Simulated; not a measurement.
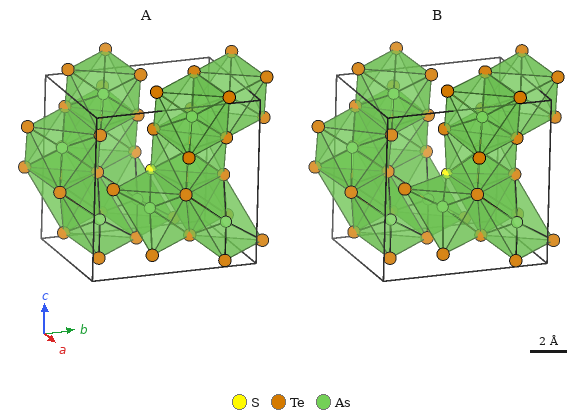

Two geometries of a defect cell of composition Te17As12S, drawn at one scale. One is the start of a relaxation, the other its converged end. A polyhedral model of the cell of the calculation (origin shifted), seen slightly off an axis.

Level of theory: DFT PBEsol, scalar-relativistic, plane waves, PAW. (plane-wave cutoff 420 eV; k-point mesh 2 × 2 × 2; occupations gaussian; smearing width 0.02 eV; mesh shifted by (0.5, 0.5, 0.5); no spin polarisation; atoms relaxed in a fixed cell; force threshold 0.025 eV/Å; at most 45 steps)

> Which of the two is the end point?

Structure B is the relaxed one. Case: S on a Te site (i), charge +0, atoms relaxed at the host's cell. The largest move is that of the S atom, 0.37 Å along [1 1 −1]. Largest moves by element: S 0.37 Å, As 0.17 Å, Te 0.06 Å. The cell doesn't change. Among the contacts that change: As–S 2.761 → 2.396 Å, As–S 2.924 → 2.764 Å, As–Te 3.126 → 3.042 Å, As–Te 2.761 → 2.841 Å. Among the angles between lasting bonds that change: As–S–As 93.6° → 100.7°, As–Te–As 80.2° → 74.7°, S–As–Te 93.6° → 98.8°. After 6 accepted moves (7 points after the start) the energy has fallen by 0.517 eV per cell of the calculation. The largest force component goes from 1.2 to 0.025 eV/Å. The line search rejected the trial step at point 5 of the run, counted from 0.

Run time: the PBEsol relaxation behind this (30 atoms in its input) took 1.7 min of wall time on 4 threads of Intel Xeon 6975P-C (Granite Rapids), with a peak memory of 3.2 GiB. Command: `dft run input.yaml --threads 4 --pin off --max-ram 10240MiB --backend cpu --events-out ev --progress --plain --runs-dir out`. The machine was shared, so the time is rough. The program was a development build.
